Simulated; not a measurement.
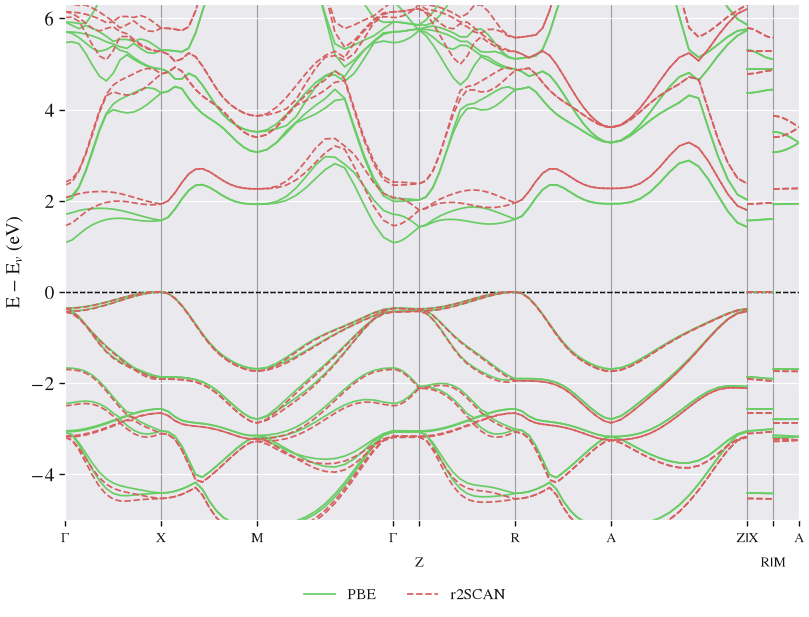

Band structures of GeS₂, space group P4_2/nmc, 6 atoms in the cell, by two methods on the same cell. Each is counted from its own valence-band top.

What changes from one method to the other?

Answer. PBE gives a gap of 1.08 eV along the path and r2SCAN gives a gap of 1.45 eV along the path. Over the top 3 filled bands the two differ by 0.03 eV on average.

Settings. PBE: DFT PBE, scalar-relativistic, plane waves, PAW, no spin polarisation, 8×8×2 k mesh, 420 eV cutoff. r2SCAN: DFT r2SCAN, scalar-relativistic, plane waves, PAW, no spin polarisation, 8×8×2 k mesh, 500 eV cutoff.

Cost: of two timed runs behind this (inputs of 6 atoms), the shorter took 97 s of wall time and the longer 2.3 min, on one thread of Intel Xeon at 2.7 GHz. The hosts were shared, and the program was a development build.
